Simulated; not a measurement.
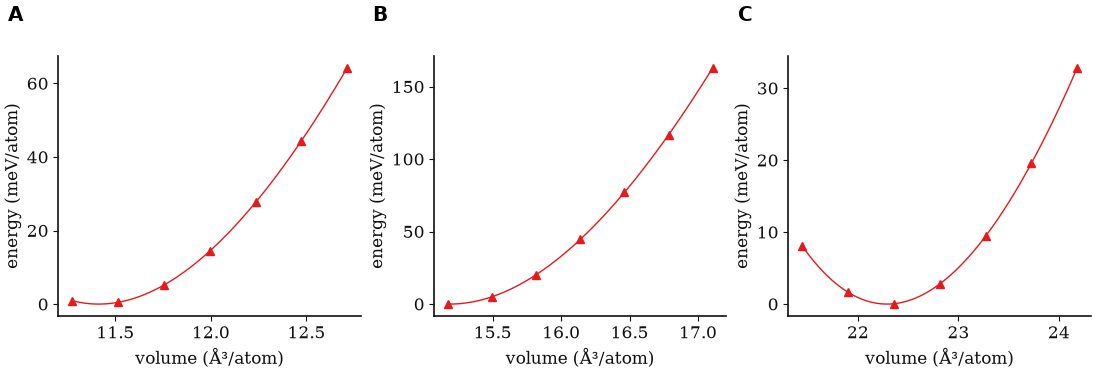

Each panel shows the energy against volume for one of these solids: AlAs, P6_3mc (No. 186); Cu, Cmcm (No. 63); NbRu, Pm-3m (No. 221).

How it was computed, with an electronic-structure code: plane-wave DFT, no spin polarisation; energies at scaled volumes of the given cell, shape and fractions fixed, counted from the fit's minimum, third-order Birch-Murnaghan fit. Level: LDA.

**Match the panels to the solids.**

A is Cu (energy from 0.48 meV/atom to 64.23 meV/atom, V0 11.41 Å³/atom, B0 172 GPa); B is NbRu (energy from 0 meV/atom to 163 meV/atom, V0 15.19 Å³/atom, B0 265 GPa); C is AlAs (energy from 0.05 meV/atom to 32.81 meV/atom, V0 22.29 Å³/atom, B0 75.6 GPa).

For AlAs, limits of the calculation: the atomic fractions, and in a volume scan the shape, are frozen while scaling, which makes layered, chain and framework solids too stiff.

For Cu, limits of the calculation: the atomic fractions, and in a volume scan the shape, are frozen while scaling, which makes layered, chain and framework solids too stiff.

For NbRu, limits of the calculation: the fit and the printed pressures may not fully agree, or the minimum may lie near the end of the range.

Cost: 3 timed runs behind this (LDA equation of state; inputs of 2 to 4 atoms) took 12 to 30 s of wall time each, on 1 to 2 threads of various Intel Xeon processors. The hosts were shared, and the program was a development build.
